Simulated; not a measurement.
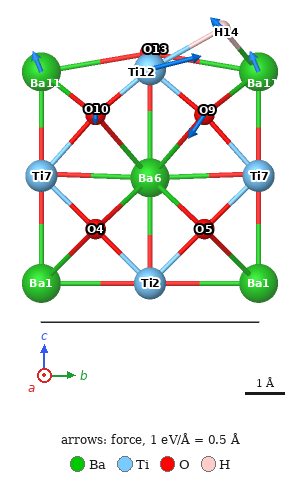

Starting geometry of a slab of composition Ba3Ti3HO7 (cut from the Pm-3m phase) with the computed forces as blue arrows. The picture is a ball-and-stick view of the cell of the calculation, outlined in the plane, without the vacuum, seen along the a axis.

Case: H put at a hollow Ti-Ba-Ba site. The slab is the (1 1 0) face of BaTiO3 with H on it. 5 atoms are held fixed.

Theory: DFT PBEsol, scalar-relativistic, plane waves, PAW.

Input
```yaml
crystal:
  lattice:
    - [3.969869395, 0.0, 0.0]
    - [0.0, 5.6142431393, 0.0]
    - [0.0, 0.0, 24.6142431393]
  atoms:
    - { symbol: Ba, position: [0.5, 0.0, 0.3453285138] }
    - { symbol: Ti, position: [0.0, 0.5, 0.3453285138] }
    - { symbol: O, position: [0.5, 0.5, 0.3453285138] }
    - { symbol: O, position: [0.0, 0.25, 0.4023508149] }
    - { symbol: O, position: [0.0, 0.75, 0.4023508149] }
    - { symbol: Ba, position: [0.5, 0.5, 0.4561312477] }
    - { symbol: Ti, position: [0.0, 0.0, 0.4581951589] }
    - { symbol: O, position: [0.5, 0.0, 0.4604170826] }
    - { symbol: O, position: [0.0, 0.7505487403, 0.5222651671] }
    - { symbol: O, position: [0.0, 0.2494512597, 0.5222651671] }
    - { symbol: Ba, position: [0.5, 0.0, 0.5674029423] }
    - { symbol: Ti, position: [0.0, 0.5, 0.5702283186] }
    - { symbol: O, position: [0.5, 0.5, 0.5869441263] }
    - { symbol: H, position: [0.0, 0.8333333333, 0.612945332], spin: 1.0 }
basis:
  ecutwfc: 420
kpoints:
  mp_grid: { grid: [7, 5, 1] }
hamiltonian:
  xc: pbesol
scf:
  occupations: { method: gaussian, width: 0.05 }
output:
  forces: true
  eigenvalues: true
  populations: true
  write_density: true
  write_potential: true
  elf: true
  volumetric_format: npy
magnetization:
  spin_polarized: true
relax:
  adjacent_minimum: "off"
  f_tol: 0.03
  max_steps: 70
  constraints: [{ sites: [0, 1, 2, 3, 4] }]
efield:
  axis: 3
  dipole_correction: true
  ramp_width: 0.04
```

Run as
```bash
dft run input.yaml --threads 2 --pin off --max-ram 5120MiB --backend cpu --events-out ev --progress --plain --runs-dir out
```

**What follows when this structure is relaxed?**

It isn't relaxed: the largest force vector, on Ti12, is 2.76 eV/Å. The final displacements follow the starting forces only in part (cosine between the two patterns 0.55). H14 moves most: 0.47 Å at 59° to the normal (+c side). Largest moves by element: H 0.47 Å, O 0.17 Å, Ba 0.13 Å, Ti 0.10 Å. The cell stays as it was. Near-neighbour distances that change, for instance: Ti12–H14 2.147 → 1.917 Å, Ba11–H14 2.464 → 2.681 Å, Ba6–O13 3.220 → 3.035 Å, O8–Ba11 2.633 → 2.758 Å. Bond angles that change, for instance: O9–Ti12–H14 69.3° → 88.5°, Ba11–H14–Ba11 107.3° → 95.5°, Ba11–O13–Ba11 160.6° → 172.2°. The energy falls by 0.544 eV per cell of the calculation in 5 accepted moves (6 points after the start). Largest force component left free by the constraints: 2.7 eV/Å at the start, 0.019 eV/Å at the end. The line search rejected the trial step at point 4 of the run, counted from 0. The run may lie on a higher electronic state than the lowest, so the end point isn't shown to be the ground-state structure.

Limits of the set-up: the periodic images lie only 4.0 Å apart, so the values are limited by the cell's size.

Cost: the PBEsol relaxation behind this (14 atoms in its input) needed 9.7 min (wall time) on 2 threads of Intel Xeon 6975P-C (Granite Rapids), with a peak memory of 2.1 GiB. The host was shared, so the time is rough. The program was a development build.
